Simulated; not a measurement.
# InSb: one change and its effect

System: InSb (Pmm2, 2 atoms in the cell).
Method of run A: DFT, LDA, all-electron LAPW, scalar-relativistic, no spin polarisation.

The structure derives from an entry of the Crystallography Open Database. Text and figures count atoms from 1; the logs count them from 0 in places.

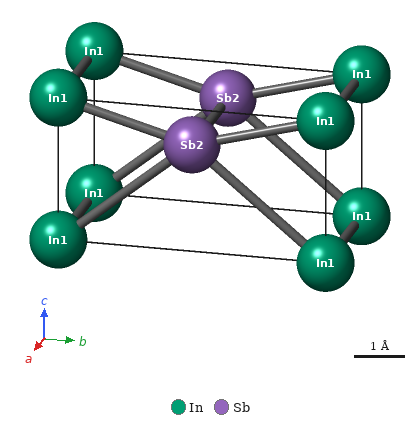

Figure 1. The input geometry (ball-and-stick view of the cell of the calculation, seen slightly off an axis; atoms are numbered from 1 in the order of the input). An atom can appear more than once, as a periodic image.

**The input, run A**
```yaml
crystal:
  lattice:
    - [2.919, 0.0, 0.0]
    - [0.0, 5.618, 0.0]
    - [0.0, 0.0, 3.066]
  atoms:
    - { symbol: In, position: [0.0, 0.0, 0.0] }
    - { symbol: Sb, position: [0.0, 0.5, 0.75] }
kpoints:
  mp_grid: { grid: [14, 7, 13] }
  band_path:
    path:
      - [0.0, 0.0, 0.0]
      - [0.5, 0.0, 0.0]
      - [0.5, 0.5, 0.0]
      - [0.0, 0.5, 0.0]
      - [0.0, 0.0, 0.0]
      - [0.0, 0.0, 0.5]
      - [0.5, 0.0, 0.5]
      - [0.5, 0.5, 0.5]
      - [0.0, 0.5, 0.5]
    npoints: 5
scf:
  occupations: { method: fermi_dirac, width: 0.08 }
hamiltonian:
  xc: lda
  pseudopotentials: { kind: all_electron, lapw: { basis_error: 0.001 } }
output:
  forces: true
  stress: true
  eigenvalues: true
```

Command:
```bash
dft run input.yaml --threads 1 --pin off --max-ram 2048MiB --backend cpu --events-out ev --progress --plain --runs-dir out
```

Hardware: 1 thread of Intel Xeon (Sapphire Rapids), 32 GiB of memory available, shared host.

**Output, shortened to warnings, some set-up lines, iterations and results (run A)**
```
Basis set: ecut = 234.12524175763926 eV, 407 PW (Γ), exchange–correlation at level 2
Symmetry: 4 space group operations
k-points: 224 of 1274 (time reversal used)
Initial density: superposition of atomic densities (chi_scale 0.1, normalization cell, long waves kept (reshape's long-wave potential 0.04 eV rms))
[...]
SCF iter   1: F=—  HF=-336125.039271 eV  |F-HF|=—  |Δ(HF+E_count)|=         —  Δρ=1.08e-2  dr2=4.91e-2  ethr=1.11e-4  ⟨swp⟩=3.0  Hψ=41432  notcnv=0
SCF iter   2: F=—  HF=-336124.997504 eV  |F-HF|=—  |Δ(HF+E_count)|=   4.18e-2  Δρ=7.02e-3  dr2=3.15e-2  ethr=1.11e-4  ⟨swp⟩=2.0  Hψ=17532  notcnv=0
SCF iter   3: F=—  HF=-336124.992067 eV  |F-HF|=—  |Δ(HF+E_count)|=   5.44e-3  Δρ=4.51e-3  dr2=1.42e-2  ethr=7.16e-5  ⟨swp⟩=2.0  Hψ=17491  notcnv=0
SCF iter   4: F=—  HF=-336124.990175 eV  |F-HF|=—  |Δ(HF+E_count)|=   1.89e-3  Δρ=1.40e-3  dr2=2.50e-3  ethr=3.24e-5  ⟨swp⟩=2.0  Hψ=17499  notcnv=0
SCF iter   5: F=—  HF=-336124.989716 eV  |F-HF|=—  |Δ(HF+E_count)|=   4.58e-4  Δρ=4.48e-4  dr2=1.46e-4  ethr=3.32e-7  ⟨swp⟩=2.0  Hψ=29911  notcnv=0
SCF iter   6: F=—  HF=-336124.989544 eV  |F-HF|=—  |Δ(HF+E_count)|=   1.72e-4  Δρ=2.70e-4  dr2=4.20e-5  ethr=3.32e-7  ⟨swp⟩=2.0  Hψ=17492  notcnv=0
SCF iter   7: F=—  HF=-336124.989546 eV  |F-HF|=—  |Δ(HF+E_count)|=   1.48e-6  Δρ=8.66e-5  dr2=5.12e-6  ethr=9.54e-8  ⟨swp⟩=2.0  Hψ=17491  notcnv=0
SCF iter   8: F=—  HF=-336124.989546 eV  |F-HF|=—  |Δ(HF+E_count)|=   1.27e-7  Δρ=1.88e-5  dr2=2.58e-7  ethr=1.16e-8  ⟨swp⟩=2.0  Hψ=17493  notcnv=0
SCF iter   9: F=-336124.989546 eV  HF=-336124.989546 eV  |F-HF|=6.20e-8  |Δ(HF+E_count)|=   7.62e-8  Δρ=6.74e-6  dr2=4.95e-8  ethr=5.85e-10  ⟨swp⟩=2.0  Hψ=17492  notcnv=0
SCF 1 converged in 9 iterations: F = -336124.989546 eV  dr2 = 4.95e-8
NSCF: frozen V_eff on 41 k-points
SCF converged after 9 iterations
Free energy (F): -336124.989546 eV
Harris-Foulkes:  -336124.989546 eV  (|F-HF|=6.20e-8)
Internal energy: -336124.966494 eV  (E = F + TS)
E sigma→0 (E₀):  -336124.978020 eV
Entropy (-TS):   -0.023051 eV (-11.526 meV/atom)
Fermi energy:    14.610968 eV
--- Per-component energies (eV) ---
  E_band       = -1373.440078
  E_kinetic    = 353464.783298
  E_xc         = -8705.544128
  E_electrostatic = -680884.205664  (all electrons and nuclei)
  E_smearing   = -0.023051  (= −TS)
  E_closure    = 0.000000  (closes the sum)
  E_atoms      = -336117.123899  (free atoms, spherical and without spin; not in F)
  Σ components = -336124.989546   (vs F -336124.989546, Δ=0.00e0)
  Basis errors (estimates in eV, not in F): energy 3.1e-4 per atom: plane waves 3.0e-4 (1.6e-4 summed), levels above the bands 9.3e-33, relativity 3.6e-9, radial functions 1.4e-5, core shells 3.8e-8; eigenvalues (radial functions only) 9.9e-7; not estimated: angular momenta, meshes, grids; target …
--- Forces (eV/Å), atoms counted from 1 ---
  atom   1  In     0.00000000     0.00000000     0.14719944
  atom   2  Sb     0.00000000     0.00000000    -0.14720300
  max |Σ_I F_I| component: 3.56e-6 eV/Å
--- Stress (GPa, compression-positive) ---
        5.106780       0.000000       0.000000
        0.000000       6.998178       0.000000
        0.000000       0.000000       1.546788
  P = ⅓ Tr σ = 4.5506 GPa (45.506 kbar)
```

For run B the input was changed thus:
```diff
-  xc: lda
+  xc: pbesol
```

How does run B compare with run A?

The total energies belong to different methods, so their difference says nothing on which is more stable or more accurate. The pressure goes from 4.55 to 6.40 GPa. The largest force goes from 0.147 to 0.190 eV/Å. The functional changes from LDA to PBEsol. Along LDA, PBEsol, PBE and RPBE the binding weakens and the preferred volume grows, so the same cell is under more pressure with the later ones. The number of SCF iterations is the same.

**Output, shortened to warnings, some set-up lines, iterations and results (run B)**
```
Basis set: ecut = 233.9337694708555 eV, 407 PW (Γ), exchange–correlation at level 2
Symmetry: 4 space group operations
k-points: 224 of 1274 (time reversal used)
Initial density: superposition of atomic densities (chi_scale 0.1, normalization cell, long waves kept (reshape's long-wave potential 0.04 eV rms))
[...]
SCF iter   1: F=—  HF=-336265.200957 eV  |F-HF|=—  |Δ(HF+E_count)|=         —  Δρ=1.09e-2  dr2=4.88e-2  ethr=1.10e-4  ⟨swp⟩=3.0  Hψ=41417  notcnv=0
SCF iter   2: F=—  HF=-336265.162335 eV  |F-HF|=—  |Δ(HF+E_count)|=   3.86e-2  Δρ=7.03e-3  dr2=3.18e-2  ethr=1.10e-4  ⟨swp⟩=2.0  Hψ=17520  notcnv=0
SCF iter   3: F=—  HF=-336265.158003 eV  |F-HF|=—  |Δ(HF+E_count)|=   4.33e-3  Δρ=4.43e-3  dr2=1.41e-2  ethr=7.23e-5  ⟨swp⟩=2.0  Hψ=17473  notcnv=0
SCF iter   4: F=—  HF=-336265.156751 eV  |F-HF|=—  |Δ(HF+E_count)|=   1.25e-3  Δρ=1.41e-3  dr2=2.63e-3  ethr=3.20e-5  ⟨swp⟩=2.0  Hψ=17488  notcnv=0
SCF iter   5: F=—  HF=-336265.156394 eV  |F-HF|=—  |Δ(HF+E_count)|=   3.57e-4  Δρ=4.40e-4  dr2=1.38e-4  ethr=3.13e-7  ⟨swp⟩=2.0  Hψ=29906  notcnv=0
SCF iter   6: F=—  HF=-336265.156223 eV  |F-HF|=—  |Δ(HF+E_count)|=   1.71e-4  Δρ=2.62e-4  dr2=3.96e-5  ethr=3.13e-7  ⟨swp⟩=2.0  Hψ=17473  notcnv=0
SCF iter   7: F=—  HF=-336265.156228 eV  |F-HF|=—  |Δ(HF+E_count)|=   5.31e-6  Δρ=9.18e-5  dr2=5.88e-6  ethr=9.00e-8  ⟨swp⟩=2.0  Hψ=17477  notcnv=0
SCF iter   8: F=—  HF=-336265.156229 eV  |F-HF|=—  |Δ(HF+E_count)|=   8.48e-7  Δρ=1.90e-5  dr2=2.60e-7  ethr=1.34e-8  ⟨swp⟩=2.4  Hψ=17554  notcnv=0
SCF iter   9: F=-336265.156229 eV  HF=-336265.156229 eV  |F-HF|=7.69e-8  |Δ(HF+E_count)|=   6.24e-8  Δρ=7.15e-6  dr2=6.06e-8  ethr=5.92e-10  ⟨swp⟩=2.0  Hψ=17476  notcnv=0
SCF 1 converged in 9 iterations: F = -336265.156229 eV  dr2 = 6.06e-8
NSCF: frozen V_eff on 41 k-points
SCF converged after 9 iterations
Free energy (F): -336265.156229 eV
Harris-Foulkes:  -336265.156229 eV  (|F-HF|=7.69e-8)
Internal energy: -336265.133051 eV  (E = F + TS)
E sigma→0 (E₀):  -336265.144640 eV
Entropy (-TS):   -0.023178 eV (-11.589 meV/atom)
Fermi energy:    14.799969 eV
--- Per-component energies (eV) ---
  E_band       = -1368.972335
  E_kinetic    = 353679.743511
  E_xc         = -8847.538555
  E_electrostatic = -681097.338007  (all electrons and nuclei)
  E_smearing   = -0.023178  (= −TS)
  E_closure    = 0.000000  (closes the sum)
  E_atoms      = -336257.859934  (free atoms, spherical and without spin; not in F)
  Σ components = -336265.156229   (vs F -336265.156229, Δ=0.00e0)
  Basis errors (estimates in eV, not in F): energy 3.2e-4 per atom: plane waves 3.0e-4 (1.6e-4 summed), levels above the bands 2.1e-32, relativity 1.6e-8, radial functions 1.8e-5, core shells 3.8e-8; eigenvalues (radial functions only) 9.7e-7; not estimated: angular momenta, meshes, grids; target …
--- Forces (eV/Å), atoms counted from 1 ---
  atom   1  In     0.00000000     0.00000000     0.18953757
  atom   2  Sb     0.00000000     0.00000000    -0.18954173
  max |Σ_I F_I| component: 4.16e-6 eV/Å
--- Stress (GPa, compression-positive) ---
        7.134182       0.000000       0.000000
        0.000000       8.906113       0.000000
        0.000000       0.000000       3.170965
  P = ⅓ Tr σ = 6.4038 GPa (64.038 kbar)
```

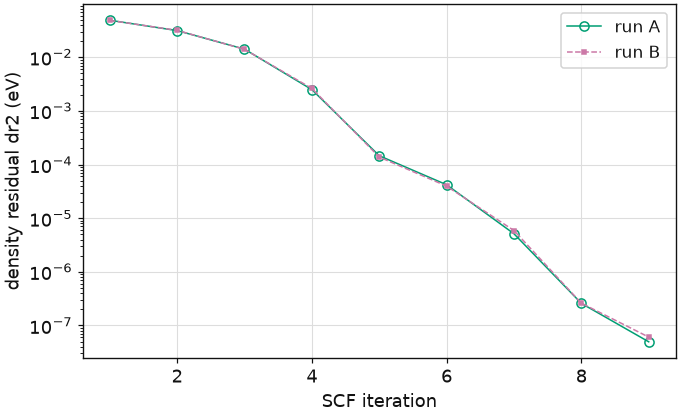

Figure 2. Convergence of the two runs: density residual dr2 against the SCF iteration. Run A takes 9 iterations in all, and run B takes 9.

**The two runs side by side**

| quantity | run A | run B |
| --- | --- | --- |
| outcome | converged | converged |
| free energy per atom (eV) | −168062.4948 | −168132.5781 |
| energy per atom, smearing taken to zero (eV) | −168062.4890 | −168132.5723 |
| pressure (GPa) | 4.55 | 6.40 |
| largest force (eV/Å) | 0.147 | 0.190 |
| SCF iterations | 9 | 9 |
| irreducible k-points | 224 | 224 |
| plane waves at Γ | 407 | 407 |
| wall time (shared host) | 76 s | 82 s |
